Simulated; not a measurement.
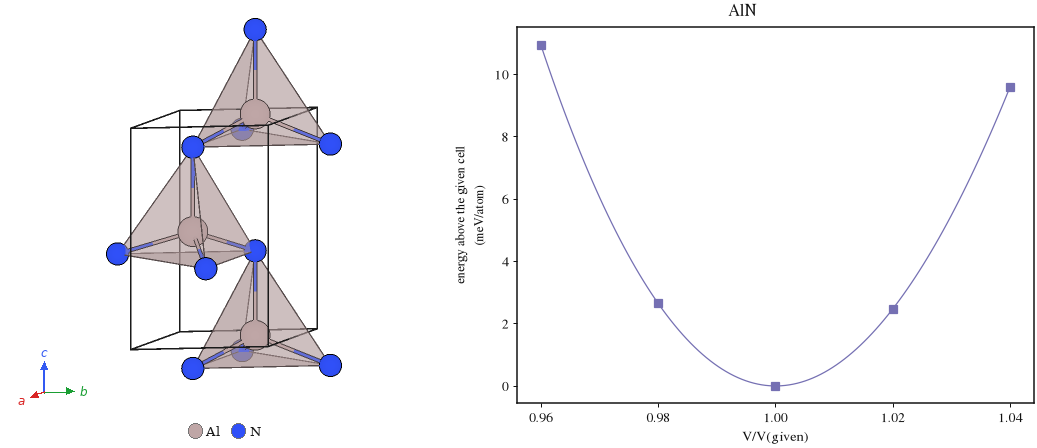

Plotted: energy above the given cell against V/V(given) for AlN, space group P6_3mc (No. 186). The conventional cell is drawn beside the plot.

The given structure:
```yaml
crystal:
  lattice:
    - [3.13023, 0.00000, 0.00000]
    - [-1.56512, 2.71086, 0.00000]
    - [0.00000, 0.00000, 5.01807]
  atoms:
    - { symbol: Al, position: [0.33333, 0.66667, 0.00173] }
    - { symbol: Al, position: [0.66667, 0.33333, 0.50173] }
    - { symbol: N, position: [0.33333, 0.66667, 0.38327] }
    - { symbol: N, position: [0.66667, 0.33333, 0.88327] }
```

Calculation: plane-wave density functional theory, PAW datasets, Gaussian smearing 0.05 eV: equation of state, the given cell scaled in volume with shape and atoms relaxed at each volume (as far as symmetry leaves them free); third-order Birch-Murnaghan fit. Level: PBE, no spin polarisation.

- PAW set: soft_2
- wave cutoff: 420 eV
- k mesh: 12×12×8
- symmetry use: detected

V(given) is 10.65 Å³/atom.

From this curve and the settings, what does the calculation give for the pressure and gap on the k mesh at the same points?

The pressure falls from 8.5 GPa at V/V(given) 0.96 to −7.0 GPa at 1.04, and changes sign near 1.00. The gap on the k mesh stays open and runs from 4.375 eV at V/V(given) 0.96 to 3.708 eV at 1.04.

```tsv
V/V(given)	pressure (GPa)	gap on the k mesh (eV)
0.96	8.5	4.375
0.98	4.1	4.204
1.00	0.0	4.034
1.02	-3.7	3.868
1.04	-7.0	3.708
```

Wall-clock times with 4 atoms in the input, where recorded: PBE fixed-volume relaxation (4 runs), 4.5 to 6 s each; PBE single point, 17 s. They ran on 4 threads of Arm Neoverse V2. Launch command: `dft run input.yaml --threads 4 --pin off --max-ram 7168MiB --backend cpu --events-out ev --progress --plain --runs-dir out`. Each time covers all that its run computed. The hosts were shared, so the times are rough. The program was a development build.
